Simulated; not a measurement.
**Sn: energies, forces and stress near the listed structure**

How do energy, forces, pressure and gap of Sn change under random distortions, further strains and shifts, swapped elements, distortions that keep the symmetry? Each case is one self-consistent run.

Program: an electronic-structure code. Level of theory: DFT PBE, scalar-relativistic, plane waves, PAW. These are calculated values, not measurements.

## Step 1: The structure to begin with

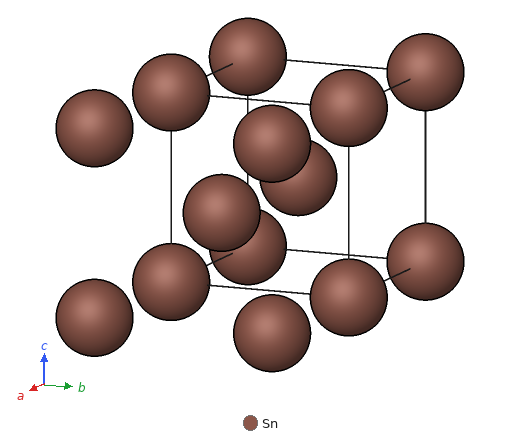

The starting structure, seen slightly off an axis (tin brown). 2×1×1 cells are drawn. Atoms on the faces are drawn again on the opposite ones. The cell drawn here is the conventional one.

As a file:

```
Sn
1.0
    -1.89465    1.89465    1.89465
     1.89465   -1.89465    1.89465
     1.89465    1.89465   -1.89465
Sn
1
Direct
  0.00000 0.00000 0.00000
```

The structure comes from the Materials Project (structure only).

## Step 2: A random distortion, cell strained

What differs from the listed cell: strain xx, yy, zz, yz, xz, xy = -0.8, -2.2, +0.2, +0.8, +2.0, -1.0 %.

File input.yaml:

```yaml
crystal:
  lattice:
    - [-1.8602828352, 1.8872626771, 1.8756484615]
    - [1.936068908, -1.8560767082, 1.9202485653]
    - [1.8232992317, 1.8190931047, -1.8444624925]
  atoms:
    - { symbol: Sn, position: [0.0, 0.0, 0.0] }
basis:
  ecutwfc: 420
kpoints:
  mp_grid: { grid: [14, 14, 14] }
hamiltonian:
  xc: pbe
scf:
  occupations: { method: gaussian, width: 0.1 }
output:
  forces: true
  stress: true
  eigenvalues: true
```

Run with:

```bash
$ dft run input.yaml --threads 1 --pin off --max-ram 1331MiB --backend cpu --events-out ev --progress --plain --runs-dir out
```

Log (excerpt; [...] marks lines left out):

```text
Warning: RAYON_NUM_THREADS=1 ignored (pool sized by the plan → 1); use --threads N
[...]
Pseudopotentials: kind: paw
Pseudopotential: Sn, paw, valence charge 14, recommended cutoff 420 eV (normal), Sn.paw
Functional definition: PBE
[...]
Crystal: 1 atoms, lattice volume = 26.430 Å³
Basis set: ecut = 420 eV, 525 PW (Γ), exchange–correlation on 48×48×48 points (8 copies of the dense FFT grid, shifted against one another)
Bands: 11, of which v1, the nominal top of the filled ones, is band 7 counted from 1 (6 counted from 0)
Symmetry: 2 space group operations
Space group: P-1 (ITA 2), of the structure as read, at distance tolerance 3.0e-5 Å
k-points: 1376 of 2744
[...]
SCF iter   1: F=—  HF=-6024.130541 eV  |F-HF|=—  |Δ(HF+E_count)|=         —  Δρ=6.26e-4  dr2=6.01e-5  ethr=1.77e-3  ⟨swp⟩=5.0  Hψ=88658  notcnv=0
[...]
SCF iter   6: F=-6024.130172 eV  HF=-6024.130172 eV  |F-HF|=5.87e-9  |Δ(HF+E_count)|=   7.60e-8  Δρ=4.27e-6  dr2=3.92e-9  ethr=6.89e-10  ⟨swp⟩=5.3  Hψ=58215  notcnv=0
[...]
SCF converged after 6 iterations
Free energy (F): -6024.130172 eV
[...]
E sigma→0 (E₀):  -6024.128952 eV
Entropy (-TS):   -0.002440 eV (-2.440 meV/atom)
Fermi energy:    11.279980 eV
[...]
--- Forces (eV/Å), atoms counted from 1 ---
  atom   1  Sn     0.00000000     0.00000000     0.00000000
[...]
--- Stress (GPa, compression-positive) ---
        2.293987       0.846179      -1.671064
        0.846179       2.512897      -0.732885
       -1.671064      -0.732885       2.583275
  P = ⅓ Tr σ = 2.4634 GPa (24.634 kbar)
--- Band table (eV; the first three rows and the last of 1376) ---
  k-point 0: bands = ["-10.3334", "-10.3011", "-10.2816", "-10.1557", "-10.1471", "-0.0140", "18.9760", "19.4124", "20.0358", "23.1328", "23.5661"]
[...]
```

Wall time 27 s (1 thread of an Arm CPU, shared host); peak memory 0.62 GiB.

## Step 3: Variant: mp_grid.grid [18, 18, 18], xc pbesol, lower_state_search standard

input.yaml, as its differences from that of step 2:

```diff
@@ -10,10 +10,11 @@
 kpoints:
-  mp_grid: { grid: [14, 14, 14] }
+  mp_grid: { grid: [18, 18, 18] }
 hamiltonian:
-  xc: pbe
+  xc: pbesol
 scf:
   occupations: { method: gaussian, width: 0.1 }
+  lower_state_search: standard
 output:
   forces: true
+  eigenvalues: true
   stress: true
-  eigenvalues: true
```

Run with:

```bash
$ dft run input.yaml --threads 1 --pin off --max-ram 1331MiB --backend cpu --events-out ev --progress --plain --runs-dir out
```

Log (excerpt; [...] marks lines left out):

```text
Warning: RAYON_NUM_THREADS=1 ignored (pool sized by the plan → 1); use --threads N
[...]
[... 2 set-up lines as earlier in the session ...]
Functional definition: PBEsol
[...]
Crystal: 1 atoms, lattice volume = 26.430 Å³
Basis set: ecut = 420 eV, 525 PW (Γ), exchange–correlation on 48×48×48 points (8 copies of the dense FFT grid, shifted against one another)
Bands: 11, of which v1, the nominal top of the filled ones, is band 7 counted from 1 (6 counted from 0)
[... 2 set-up lines as earlier in the session ...]
k-points: 2920 of 5832
[...]
SCF iter   1: F=—  HF=-5949.750071 eV  |F-HF|=—  |Δ(HF+E_count)|=         —  Δρ=2.56e-3  dr2=9.76e-4  ethr=1.77e-3  ⟨swp⟩=5.0  Hψ=188053  notcnv=0
[...]
SCF iter   7: F=-5949.748864 eV  HF=-5949.748864 eV  |F-HF|=5.28e-9  |Δ(HF+E_count)|=   9.93e-8  Δρ=3.95e-6  dr2=3.67e-9  ethr=7.14e-10  ⟨swp⟩=5.7  Hψ=145494  notcnv=0
[...]
SCF converged after 7 iterations
Free energy (F): -5949.748864 eV
[...]
E sigma→0 (E₀):  -5949.747447 eV
Entropy (-TS):   -0.002835 eV (-2.835 meV/atom)
Fermi energy:    11.115328 eV
[...]
--- Forces (eV/Å), atoms counted from 1 ---
  atom   1  Sn     0.00000000     0.00000000     0.00000000
[...]
--- Stress (GPa, compression-positive) ---
       -0.437768       0.425647      -0.887155
        0.425647      -0.635996      -0.454115
       -0.887155      -0.454115      -0.383272
  P = ⅓ Tr σ = -0.4857 GPa (-4.857 kbar)
--- Band table (eV; the first three rows and the last of 2920) ---
  k-point 0: bands = ["-10.4047", "-10.3697", "-10.3497", "-10.2246", "-10.2140", "-0.1905", "18.7937", "19.2256", "19.8472", "22.9699", "23.4162"]
[...]
```

It took 60 s on 1 thread of an Arm CPU, shared host; peak memory 1.1 GiB.

```tsv
run	ending	energy change	pressure (GPa)	gap (eV)	force (eV/Å)	cycles	time
step 2	converged	-	2.5	0.00	0.00	6	27 s
variant	converged	not comparable	-0.5	0.00	0.00	7	60 s
```

After a change of functional the difference of the totals has no physical meaning; the pressure goes from 2.5 to -0.5 GPa. The k-point mesh and search for lower states changed too. Cost: 7 SCF cycles against 6, 60 s against 27 s.

## Step 4: Substitution of an element, cell strained: Sn → Si, first probe

The change: Si takes all sites of Sn, and lengths are scaled by 0.879 as a first guess of the size; strain xx, yy, zz, yz, xz, xy = +0.8, +0.8, +0.8, +0.0, +0.0, +0.0 %.

File input.yaml:

```yaml
crystal:
  lattice:
    - [-1.6795495174, 1.6795495174, 1.6795495174]
    - [1.6795495174, -1.6795495174, 1.6795495174]
    - [1.6795495174, 1.6795495174, -1.6795495174]
  atoms:
    - { symbol: Si, position: [0.0, 0.0, 0.0] }
basis:
  ecutwfc: 420
kpoints:
  mp_grid: { grid: [8, 8, 8] }
hamiltonian:
  xc: pbe
scf:
  occupations: { method: gaussian, width: 0.1 }
output:
  forces: true
  stress: true
  eigenvalues: true
```

Run with:

```bash
$ dft run input.yaml --threads 1 --pin off --max-ram 1331MiB --backend cpu --events-out ev --progress --plain --runs-dir out
```

Log (excerpt; [...] marks lines left out):

```text
Warning: RAYON_NUM_THREADS=1 ignored (pool sized by the plan → 1); use --threads N
[...]
[... 1 set-up line as earlier in the session ...]
Pseudopotential: Si, paw, valence charge 4, recommended cutoff 420 eV (normal), Si.paw
[... 1 set-up line as earlier in the session ...]
[...]
Crystal: 1 atoms, lattice volume = 18.951 Å³
Basis set: ecut = 420 eV, 369 PW (Γ), exchange–correlation on 40×40×40 points (8 copies of the dense FFT grid, shifted against one another)
Bands: 6, of which v1, the nominal top of the filled ones, is band 2 counted from 1 (1 counted from 0)
Symmetry: 48 space group operations
Space group: Im-3m (ITA 229), of the structure as read, at distance tolerance 2.7e-5 Å
k-points: 29 of 512
[...]
SCF iter   1: F=—  HF=-635.051869 eV  |F-HF|=—  |Δ(HF+E_count)|=         —  Δρ=9.10e-4  dr2=8.22e-5  ethr=1.77e-3  ⟨swp⟩=5.5  Hψ=1644  notcnv=0
[...]
SCF iter   6: F=-635.052022 eV  HF=-635.052022 eV  |F-HF|=4.91e-10  |Δ(HF+E_count)|=   3.58e-8  Δρ=2.19e-6  dr2=1.09e-9  ethr=2.50e-9  ⟨swp⟩=4.5  Hψ=561  notcnv=0
[...]
SCF converged after 6 iterations
Free energy (F): -635.052022 eV
[...]
E sigma→0 (E₀):  -635.048592 eV
Entropy (-TS):   -0.006860 eV (-6.860 meV/atom)
Fermi energy:    7.271064 eV
[...]
--- Forces (eV/Å), atoms counted from 1 ---
  atom   1  Si    -0.00000000     0.00000000     0.00000000
[...]
--- Stress (GPa, compression-positive) ---
      -13.586918       0.000000      -0.000000
       -0.000000     -13.586918       0.000000
        0.000000       0.000000     -13.586918
  P = ⅓ Tr σ = -13.5869 GPa (-135.869 kbar)
--- Band table (eV; the first three rows and the last of 29) ---
  k-point 0: bands = ["-4.7982", "15.7107", "15.7107", "15.7107", "18.7081", "18.7081"]
[...]
```

Wall time 0.52 s (1 thread of an Arm CPU, shared host); peak memory 0.23 GiB.

## Step 5: One element swapped, cell strained: Sn → Si

input.yaml, as its differences from that of step 4:

```diff
@@ -10,3 +10,3 @@
 kpoints:
-  mp_grid: { grid: [8, 8, 8] }
+  mp_grid: { grid: [18, 18, 18] }
 hamiltonian:
@@ -19 +19,5 @@
   eigenvalues: true
+  write_density: true
+  write_potential: true
+  elf: true
+  volumetric_format: npy
```

Run with:

```bash
$ dft run input.yaml --threads 1 --pin off --max-ram 1331MiB --backend cpu --events-out ev --progress --plain --runs-dir out
```

Log (excerpt; [...] marks lines left out):

```text
Warning: RAYON_NUM_THREADS=1 ignored (pool sized by the plan → 1); use --threads N
[...]
[... 3 set-up lines as earlier in the session ...]
[...]
Crystal: 1 atoms, lattice volume = 18.951 Å³
Basis set: ecut = 420 eV, 369 PW (Γ), exchange–correlation on 40×40×40 points (8 copies of the dense FFT grid, shifted against one another)
Bands: 6, of which v1, the nominal top of the filled ones, is band 2 counted from 1 (1 counted from 0)
[... 2 set-up lines as earlier in the session ...]
k-points: 195 of 5832
[...]
SCF iter   1: F=—  HF=-635.058017 eV  |F-HF|=—  |Δ(HF+E_count)|=         —  Δρ=8.50e-4  dr2=5.95e-5  ethr=1.77e-3  ⟨swp⟩=5.7  Hψ=11088  notcnv=0
[...]
SCF iter   6: F=-635.058172 eV  HF=-635.058172 eV  |F-HF|=4.70e-11  |Δ(HF+E_count)|=   1.39e-8  Δρ=6.64e-7  dr2=9.85e-11  ethr=8.62e-10  ⟨swp⟩=5.5  Hψ=5369  notcnv=0
[...]
SCF converged after 6 iterations
Free energy (F): -635.058172 eV
[...]
E sigma→0 (E₀):  -635.056357 eV
Entropy (-TS):   -0.003630 eV (-3.630 meV/atom)
Fermi energy:    7.257298 eV
[...]
--- Forces (eV/Å), atoms counted from 1 ---
  atom   1  Si    -0.00000000     0.00000000     0.00000000
[...]
--- Stress (GPa, compression-positive) ---
      -13.562040       0.000000      -0.000000
        0.000000     -13.562040      -0.000000
       -0.000000      -0.000000     -13.562040
  P = ⅓ Tr σ = -13.5620 GPa (-135.620 kbar)
--- Band table (eV; the first three rows and the last of 195) ---
  k-point 0: bands = ["-4.7976", "15.7120", "15.7120", "15.7120", "18.7083", "18.7083"]
[...]
```

Wall time 2.6 s (1 thread of an Arm CPU, shared host); peak memory 0.27 GiB.

The maps below are laid out on this run's own conventional cell (a, b, c = 3.359, 3.359, 3.359 Å).

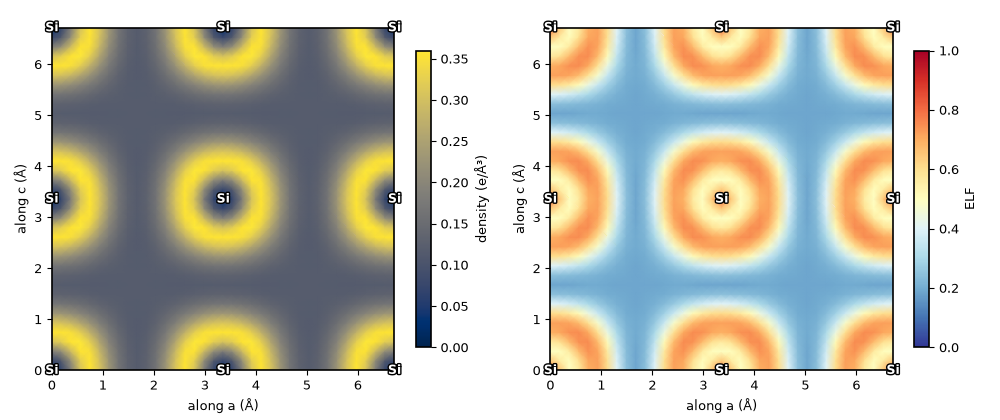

Density (left) and ELF (right) in a lattice plane of the grid's cell (edges 3.36 and 3.36 Å, at 0.000 of the third edge), which holds Si. Only atoms in the plane are labelled. Both are smooth fields of the valence electrons: close to the nuclei they are not physical.

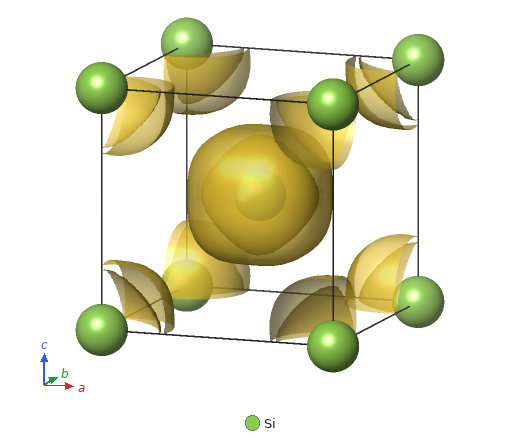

Surface of ELF = 0.72, drawn in one cell.

The highest ELF values outside the cores: 0.78 in the shell around Si, 0.9 Å from Si.

## Step 6: A distortion that keeps the symmetry

What differs from the listed cell: strain xx, yy, zz, yz, xz, xy = +3.3, +3.3, +3.3, +0.0, +0.0, +0.0 %.

File input.yaml:

```yaml
crystal:
  lattice:
    - [-1.9581037086, 1.9581037086, 1.9581037086]
    - [1.9581037086, -1.9581037086, 1.9581037086]
    - [1.9581037086, 1.9581037086, -1.9581037086]
  atoms:
    - { symbol: Sn, position: [0.0, 0.0, 0.0] }
basis:
  ecutwfc: 420
kpoints:
  mp_grid: { grid: [16, 16, 16] }
hamiltonian:
  xc: pbe
scf:
  occupations: { method: gaussian, width: 0.1 }
output:
  forces: true
  stress: true
  eigenvalues: true
```

Run with:

```bash
$ dft run input.yaml --threads 1 --pin off --max-ram 1331MiB --backend cpu --events-out ev --progress --plain --runs-dir out
```

Log (excerpt; [...] marks lines left out):

```text
Warning: RAYON_NUM_THREADS=1 ignored (pool sized by the plan → 1); use --threads N
[...]
[... 3 set-up lines as earlier in the session ...]
[...]
Crystal: 1 atoms, lattice volume = 30.031 Å³
Basis set: ecut = 420 eV, 603 PW (Γ), exchange–correlation on 48×48×48 points (8 copies of the dense FFT grid, shifted against one another)
Bands: 11, of which v1, the nominal top of the filled ones, is band 7 counted from 1 (6 counted from 0)
[... 1 set-up line as earlier in the session ...]
Space group: Im-3m (ITA 229), of the structure as read, at distance tolerance 3.1e-5 Å
k-points: 145 of 4096
[...]
SCF iter   1: F=—  HF=-6024.116843 eV  |F-HF|=—  |Δ(HF+E_count)|=         —  Δρ=5.81e-4  dr2=5.03e-5  ethr=1.77e-3  ⟨swp⟩=5.0  Hψ=9315  notcnv=0
[...]
SCF iter   6: F=-6024.116365 eV  HF=-6024.116365 eV  |F-HF|=1.09e-10  |Δ(HF+E_count)|=   1.09e-8  Δρ=6.36e-7  dr2=4.89e-11  ethr=3.27e-11  ⟨swp⟩=2.3  Hψ=5612  notcnv=0
[...]
SCF converged after 6 iterations
Free energy (F): -6024.116365 eV
[...]
E sigma→0 (E₀):  -6024.114913 eV
Entropy (-TS):   -0.002904 eV (-2.904 meV/atom)
Fermi energy:    9.461673 eV
[...]
--- Forces (eV/Å), atoms counted from 1 ---
  atom   1  Sn     0.00000000    -0.00000000     0.00000000
[...]
--- Stress (GPa, compression-positive) ---
       -3.127960      -0.000000       0.000000
       -0.000000      -3.127960      -0.000000
        0.000000       0.000000      -3.127960
  P = ⅓ Tr σ = -3.1280 GPa (-31.280 kbar)
--- Band table (eV; the first three rows and the last of 145) ---
  k-point 0: bands = ["-12.0714", "-12.0714", "-12.0714", "-11.9699", "-11.9699", "-0.9485", "16.5395", "16.5395", "16.5395", "21.3340", "21.3340"]
[...]
```

It took 2.9 s on 1 thread of an Arm CPU, shared host; peak memory 0.31 GiB.

(Part 1 of 2 ends here.)
